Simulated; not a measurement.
# TiPt (P1): convergence with dr2 threshold

Aim: find how far dr2 threshold must go before the results for TiPt settle, at LDA. This setting moves, with any that are tied to it; all else stays.

All numbers are computed with an electronic-structure code; they aren't measurements. Logs are shortened: lines on timing, memory, paths and dates and some standing lists are left out, and cuts for length are marked.

## 1. The cell of the first run

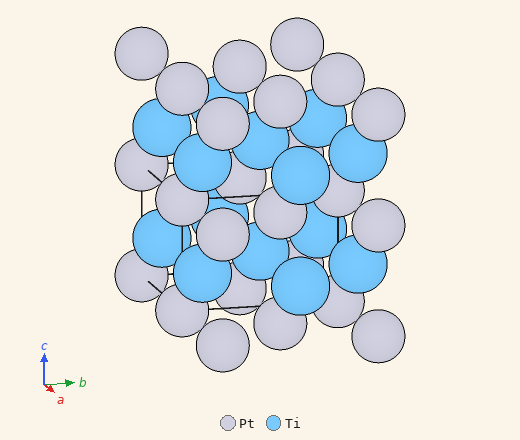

The structure, seen slightly off an axis (platinum light grey, titanium blue).

The cell isn't the ideal one: atoms moved at random, drawn with an rms of 0.02 Å.

## 2. With dr2 threshold 0.001

input.yaml reads:

```yaml
crystal:
  lattice:
    - [3.192, 0.0, 0.0]
    - [0.0, 3.192, 0.0]
    - [0.0, 0.0, 3.192]
  atoms:
    - { symbol: Pt, position: [0.003576, -0.001214, -0.00222] }
    - { symbol: Ti, position: [0.497842, 0.50244, 0.499892] }
kpoints:
  mp_grid: { grid: [5, 5, 5] }
scf:
  occupations: { method: fermi_dirac, width: 0.05 }
  convergence: { dr2_threshold: 0.001 }
hamiltonian:
  xc: lda
  pseudopotentials: { kind: all_electron, lapw: { basis_error: 0.001 } }
output:
  forces: true
  stress: true
  eigenvalues: true
```

Potentials or basis: all-electron LAPW, scalar-relativistic.

On the command line:

```
$ dft run input.yaml --threads 1 --pin off --max-ram 3072MiB --backend cpu --events-out ev --progress --plain --runs-dir out
```

It took 58 s on 1 thread of Intel Xeon at 2.50GHz (Skylake/Cascade Lake), shared host; peak memory 0.39 GiB.

Results:

```yaml
Free_energy: -523864.9453 eV
Pressure: -12.2 GPa
Largest_force: 0.040 eV/Å
Band_gap_on_the_k_mesh: none (metal or under the smearing width)
```

## 3. With dr2 threshold 0.0001

Changes to input.yaml since step 2:

```diff
@@ -12,3 +12,3 @@
   occupations: { method: fermi_dirac, width: 0.05 }
-  convergence: { dr2_threshold: 0.001 }
+  convergence: { dr2_threshold: 0.0001 }
 hamiltonian:
```

Potentials or basis: all-electron LAPW, scalar-relativistic.

On the command line:

```
$ dft run input.yaml --threads 1 --pin off --max-ram 3072MiB --backend cpu --events-out ev --progress --plain --runs-dir out
```

Wall time 63 s (1 thread of Intel Xeon at 2.50GHz (Skylake/Cascade Lake), shared host); peak memory 0.39 GiB.

Results:

| Quantity | Value |
| --- | --- |
| Free energy | -523864.9454 eV |
| Pressure | -12.2 GPa |
| Largest force | 0.040 eV/Å |
| Band gap on the k mesh | none (metal or under the smearing width) |

## 4. With dr2 threshold 1e-05

Changes to input.yaml since step 3:

```diff
@@ -12,3 +12,3 @@
   occupations: { method: fermi_dirac, width: 0.05 }
-  convergence: { dr2_threshold: 0.0001 }
+  convergence: { dr2_threshold: 1.0e-05 }
 hamiltonian:
```

On the command line:

```
$ dft run input.yaml --threads 1 --pin off --max-ram 3072MiB --backend cpu --events-out ev --progress --plain --runs-dir out
```

It took 67 s on 1 thread of Intel Xeon at 2.50GHz (Skylake/Cascade Lake), shared host; peak memory 0.39 GiB.

Results:

| Property | Result |
| --- | --- |
| Free energy | -523864.9454 eV |
| Pressure | -12.2 GPa |
| Largest force | 0.040 eV/Å |
| Band gap on the k mesh | none (metal or under the smearing width) |

## 5. With dr2 threshold 1e-06

Changes to input.yaml since step 4:

```diff
@@ -12,3 +12,3 @@
   occupations: { method: fermi_dirac, width: 0.05 }
-  convergence: { dr2_threshold: 1.0e-05 }
+  convergence: { dr2_threshold: 1.0e-06 }
 hamiltonian:
```

On the command line:

```
$ dft run input.yaml --threads 1 --pin off --max-ram 3072MiB --backend cpu --events-out ev --progress --plain --runs-dir out
```

Run time: 63 s. Hardware: 1 thread of Intel Xeon at 2.50GHz (Skylake/Cascade Lake), shared host; peak memory 0.39 GiB.

Results:

```yaml
Free_energy: -523864.9454 eV
Pressure: -12.2 GPa
Largest_force: 0.040 eV/Å
Band_gap_on_the_k_mesh: none (metal or under the smearing width)
```

## 6. With dr2 threshold 1e-07

Changes to input.yaml since step 5:

```diff
@@ -12,3 +12,3 @@
   occupations: { method: fermi_dirac, width: 0.05 }
-  convergence: { dr2_threshold: 1.0e-06 }
+  convergence: { dr2_threshold: 1.0e-07 }
 hamiltonian:
```

Potentials or basis: all-electron LAPW, scalar-relativistic.

On the command line:

```
$ dft run input.yaml --threads 1 --pin off --max-ram 3072MiB --backend cpu --events-out ev --progress --plain --runs-dir out
```

Run time: 52 s. Hardware: 1 thread of Intel Xeon at 2.50GHz (Skylake/Cascade Lake), shared host; peak memory 0.39 GiB.

What came out:

```yaml
Free_energy: -523864.9454 eV
Pressure: -12.2 GPa
Largest_force: 0.040 eV/Å
Band_gap_on_the_k_mesh: none (metal or under the smearing width)
```

## 7. With dr2 threshold 1e-08

Changes to input.yaml since step 6:

```diff
@@ -12,3 +12,3 @@
   occupations: { method: fermi_dirac, width: 0.05 }
-  convergence: { dr2_threshold: 1.0e-07 }
+  convergence: { dr2_threshold: 1.0e-08 }
 hamiltonian:
```

On the command line:

```
$ dft run input.yaml --threads 1 --pin off --max-ram 3072MiB --backend cpu --events-out ev --progress --plain --runs-dir out
```

Wall time 73 s (1 thread of Intel Xeon at 2.50GHz (Skylake/Cascade Lake), shared host); peak memory 0.39 GiB.

Results (log left out):

```yaml
Free_energy: -523864.9454 eV
Pressure: -12.2 GPa
Largest_force: 0.040 eV/Å
Band_gap_on_the_k_mesh: none (metal or under the smearing width)
```

## 8. With dr2 threshold 1e-10

Changes to input.yaml since step 7:

```diff
@@ -12,3 +12,3 @@
   occupations: { method: fermi_dirac, width: 0.05 }
-  convergence: { dr2_threshold: 1.0e-08 }
+  convergence: { dr2_threshold: 1.0e-10 }
 hamiltonian:
```

Potentials or basis: all-electron LAPW, scalar-relativistic.

On the command line:

```
$ dft run input.yaml --threads 1 --pin off --max-ram 3072MiB --backend cpu --events-out ev --progress --plain --runs-dir out
```

Output:

```text
Warning: RAYON_NUM_THREADS=1 ignored (pool sized by the plan → 1); use --threads N
LAPW: plane waves up to 8.227 Å⁻¹, error target 1.0e-3 eV per atom; small_component_spin mean_spin; Ti in spheres of 1.329 Å, 12 of its electrons in bands, Dirac shells []; Pt in spheres of 1.414 Å, 42 of its electrons in bands, Dirac shells [] (how accurate: hamiltonian.pseudopotentials.lapw.basis_error, Limitations)
Engine: dft, x86_64-unknown-linux-gnu
Pseudopotentials: kind: all_electron
Pseudopotential: Pt, LAPW, valence charge 42, lapw/all_electron/scalar/gaussian/Pt, Koelling and Harmon's equation, gaussian nucleus
Pseudopotential: Ti, LAPW, valence charge 12, lapw/all_electron/scalar/gaussian/Ti, Koelling and Harmon's equation, gaussian nucleus
Functional definition: SPW92
  exchange = slater_x
  correlation = pw_c
Crystal: 2 atoms, lattice volume = 32.523 Å³
Basis set: ecut = 257.896411308221 eV, 305 PW (Γ), exchange–correlation at level 2
Bands: 33, of which v1, the nominal top of the filled ones, is band 27 counted from 1 (26 counted from 0)
Symmetry: 1 space group operations
Space group: P1 (ITA 1), of the structure as read, at distance tolerance 3.2e-5 Å
k-points: 63 of 125 (time reversal used)
Non-local potential: Pt, projectors of the file, none
Non-local potential: Ti, projectors of the file, none
Initial density: superposition of atomic densities (chi_scale 0.1, normalization cell, long waves kept (reshape's long-wave potential 0.00 eV rms))
Initial wavefunctions: plane waves of lowest kinetic energy (no species holds an atomic orbital)
Functional: x = slater, c = lda
iter 1 solved again at ethr=1.97e-3 eV; its pass at ethr=1.00e-1 eV (dr2=1.06e0 eV) is discarded
SCF iter   1: F=—  HF=-523865.962654 eV  |F-HF|=—  |Δ(HF+E_count)|=         —  Δρ=4.98e-2  dr2=1.06e0  ethr=1.97e-3  ⟨swp⟩=2.0  Hψ=13419  notcnv=0
preconditioner: auto → Kerker (q_TF=auto, 2.969 Å⁻¹)  [metal: Δε(μ)=0.136 eV  Ē_g=6.317 eV  σ=0.050 eV  W_gap=0.48  n_scr=18 (ndim 8)  ℏωp=24.4 eV  f_vac=0.000  D(μ)=5.91/eV (n_scr^D=92)]
SCF iter   2: F=—  HF=-523866.445142 eV  |F-HF|=—  |Δ(HF+E_count)|=   4.82e-1  Δρ=6.43e-2  dr2=2.56e0  ethr=1.97e-3  ⟨swp⟩=2.6  Hψ=6254  notcnv=0
preconditioner: auto → Resta (q_TF=auto, 2.969 Å⁻¹)  ε∞=11.1  [insulator: Δε(μ)=0.145 eV  Ē_g=7.653 eV  σ=0.050 eV  W_gap=0.54  n_scr=18 (ndim 8)  ℏωp=24.4 eV  f_vac=0.000  D(μ)=1.92/eV (n_scr^D=18)  ε∞_Penn≈11.1]
SCF iter   3: F=—  HF=-523865.018475 eV  |F-HF|=—  |Δ(HF+E_count)|=    1.43e0  Δρ=2.10e-2  dr2=2.50e-1  ethr=1.97e-3  ⟨swp⟩=2.0  Hψ=6192  notcnv=0
SCF iter   4: F=—  HF=-523864.971296 eV  |F-HF|=—  |Δ(HF+E_count)|=   4.72e-2  Δρ=1.20e-2  dr2=8.24e-2  ethr=4.62e-4  ⟨swp⟩=2.0  Hψ=6496  notcnv=0
iter 5 solved again at ethr=1.13e-5 eV; its pass at ethr=1.53e-4 eV (dr2=6.11e-3 eV) is discarded
SCF iter   5: F=—  HF=-523864.947625 eV  |F-HF|=—  |Δ(HF+E_count)|=   2.37e-2  Δρ=3.85e-3  dr2=6.12e-3  ethr=1.13e-5  ⟨swp⟩=2.0  Hψ=10657  notcnv=0
SCF iter   6: F=—  HF=-523864.946783 eV  |F-HF|=—  |Δ(HF+E_count)|=   8.42e-4  Δρ=3.66e-3  dr2=7.54e-3  ethr=1.13e-5  ⟨swp⟩=2.0  Hψ=6161  notcnv=0
SCF iter   7: F=—  HF=-523864.945503 eV  |F-HF|=—  |Δ(HF+E_count)|=   1.28e-3  Δρ=9.11e-4  dr2=4.50e-4  ethr=1.13e-5  ⟨swp⟩=2.0  Hψ=5854  notcnv=0
SCF iter   8: F=—  HF=-523864.945447 eV  |F-HF|=—  |Δ(HF+E_count)|=   5.61e-5  Δρ=3.30e-4  dr2=7.00e-5  ethr=8.33e-7  ⟨swp⟩=2.0  Hψ=6162  notcnv=0
SCF iter   9: F=—  HF=-523864.945434 eV  |F-HF|=—  |Δ(HF+E_count)|=   1.25e-5  Δρ=1.02e-4  dr2=6.99e-6  ethr=1.30e-7  ⟨swp⟩=2.0  Hψ=6161  notcnv=0
SCF iter  10: F=—  HF=-523864.945433 eV  |F-HF|=—  |Δ(HF+E_count)|=   1.36e-6  Δρ=1.33e-5  dr2=6.38e-8  ethr=1.29e-8  ⟨swp⟩=2.0  Hψ=6161  notcnv=0
SCF iter  11: F=—  HF=-523864.945433 eV  |F-HF|=—  |Δ(HF+E_count)|=   2.64e-8  Δρ=2.76e-6  dr2=3.26e-9  ethr=1.18e-10  ⟨swp⟩=2.0  Hψ=6161  notcnv=0
SCF iter  12: F=—  HF=-523864.945433 eV  |F-HF|=—  |Δ(HF+E_count)|=  1.75e-10  Δρ=1.07e-6  dr2=3.75e-10  ethr=6.33e-12 (applied; sched 6.04e-12)  ⟨swp⟩=2.0  Hψ=6161  notcnv=0
SCF iter  13: F=-523864.945433 eV  HF=-523864.945433 eV  |F-HF|=0.00e0  |Δ(HF+E_count)|=   1.34e-9  Δρ=4.60e-7  dr2=5.59e-11  ethr=6.33e-12 (applied; sched 1.00e-12)  ⟨swp⟩=2.0  Hψ=6161  notcnv=0
SCF 1 converged in 13 iterations: F = -523864.945433 eV  dr2 = 5.59e-11
SCF converged after 13 iterations
Free energy (F): -523864.945433 eV
Harris-Foulkes:  -523864.945433 eV  (|F-HF|=0.00e0)
Internal energy: -523864.899396 eV  (E = F + TS)
E sigma→0 (E₀):  -523864.922414 eV
Entropy (-TS):   -0.046037 eV (-23.018 meV/atom)
Fermi energy:    20.717636 eV
--- Per-component energies (eV) ---
  E_band       = -3733.674880
  E_kinetic    = 591807.873558
  E_xc         = -10510.562743
  E_electrostatic = -1105162.210210  (all electrons and nuclei)
  E_smearing   = -0.046037  (= −TS)
  E_closure    = 0.000000  (closes the sum)
  E_atoms      = -523848.492286  (free atoms, spherical and without spin; not in F)
  Σ components = -523864.945433   (vs F -523864.945433, Δ=0.00e0)
  Basis errors (estimates in eV, not in F): energy 2.3e-4 per atom: plane waves 1.8e-4 (9.2e-5 summed), levels above the bands 1.1e-65, relativity 7.9e-9, radial functions 5.5e-5, core shells 3.0e-7; eigenvalues (radial functions only) 1.0e-6; not estimated: angular momenta, meshes, grids; target (lapw.basis_error) 1.0e-3; muffin-tin radii Ti 1.329 Å, Pt 1.414 Å
--- Forces (eV/Å), atoms counted from 1 ---
  atom   1  Pt    -0.03215724     0.02052903     0.01187536
  atom   2  Ti     0.03215744    -0.02052915    -0.01187543
  max |Σ_I F_I| component: 1.98e-7 eV/Å
--- Stress (GPa, compression-positive) ---
      -12.227849      -0.006236      -0.003607
       -0.006236     -12.210876       0.002300
       -0.003607       0.002300     -12.203122
  P = ⅓ Tr σ = -12.2139 GPa (-122.139 kbar)
--- Band table (eV; the first three rows and the last of 63) ---
  k-point 0: bands = ["-282.4306", "-282.4306", "-282.4306", "-282.4128", "-282.4128", "-78.0502", "-46.6513", "-46.6379", "-46.6378", "-46.6378", "-46.6273", "-46.6273", "-46.6273", "-36.2202", "-32.1477", "-32.1476", "-32.1475", "-12.6902", "-12.6901", "-12.6899", "12.1727", "15.2452", "15.2461", "17.8367", "17.8387", "17.8388", "21.4034", "21.4053", "22.9899", "22.9900", "22.9924", "28.1945", "28.1954"]
  k-point 1: bands = ["-282.4306", "-282.4306", "-282.4306", "-282.4128", "-282.4128", "-78.0497", "-46.6513", "-46.6379", "-46.6378", "-46.6378", "-46.6274", "-46.6273", "-46.6273", "-36.2171", "-32.1622", "-32.1461", "-32.1460", "-12.7481", "-12.6879", "-12.6877", "12.8969", "15.5277", "15.7022", "17.6951", "17.6965", "18.0081", "20.8942", "21.5218", "22.0758", "22.0774", "22.7104", "25.6748", "30.0525"]
  k-point 2: bands = ["-282.4306", "-282.4306", "-282.4306", "-282.4128", "-282.4128", "-78.0490", "-46.6513", "-46.6379", "-46.6378", "-46.6378", "-46.6276", "-46.6273", "-46.6272", "-36.2122", "-32.1856", "-32.1436", "-32.1434", "-12.8405", "-12.6844", "-12.6841", "14.4547", "16.1174", "16.6998", "17.4801", "17.4810", "18.3279", "19.9544", "20.6109", "21.0849", "21.0858", "22.2151", "23.5374", "33.6180"]
  k-point 62: bands = ["-282.4306", "-282.4306", "-282.4306", "-282.4128", "-282.4128", "-78.0482", "-46.6513", "-46.6378", "-46.6378", "-46.6377", "-46.6275", "-46.6274", "-46.6274", "-36.2004", "-32.1868", "-32.1594", "-32.1591", "-12.8221", "-12.7314", "-12.7274", "15.3611", "16.2044", "16.5653", "16.8212", "17.1310", "18.0847", "20.6379", "21.0517", "21.2594", "22.5558", "22.7501", "24.8057", "29.2907"]
```

It took 91 s on 1 thread of Intel Xeon at 2.50GHz (Skylake/Cascade Lake), shared host; peak memory 0.39 GiB.

Results:

```yaml
Free_energy: -523864.9454 eV
Pressure: -12.2 GPa
Largest_force: 0.040 eV/Å
Band_gap_on_the_k_mesh: none (metal or under the smearing width)
```

## 9. Summary

| dr2 threshold | energy less the tightest run, at zero smearing (meV/atom) | pressure (GPa) | SCF cycles | CPU time (s) | peak memory (GiB) |
| --- | --- | --- | --- | --- | --- |
| 0.001 | 0.01 | -12.16 | 8 | 58 | 0.39 |
| 0.0001 | -0.01 | -12.19 | 9 | 63 | 0.39 |
| 1e-05 | 0.00 | -12.22 | 10 | 66 | 0.39 |
| 1e-06 | 0.00 | -12.22 | 10 | 62 | 0.39 |
| 1e-07 | 0.00 | -12.21 | 11 | 52 | 0.39 |
| 1e-08 | 0.00 | -12.21 | 11 | 71 | 0.39 |
| 1e-10 | 0.00 | -12.21 | 13 | 80 | 0.39 |

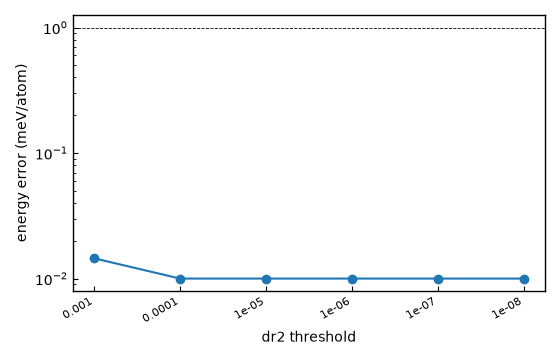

Size of the energy error against the tightest run, which is left out; errors under 0.01 meV/atom are drawn at 0.01, and the dashed line marks 1 meV/atom.

Against the tightest run, the energy stays within 1 meV/atom from 0.001 on; the pressure stays within 0.1 GPa from 0.001 on. The tightest run that finished is the yardstick and may itself not be fully converged.

Caveats: all runs use coarse meshes; the k mesh is thin for a metal, which can move the energy by tens of meV per atom.
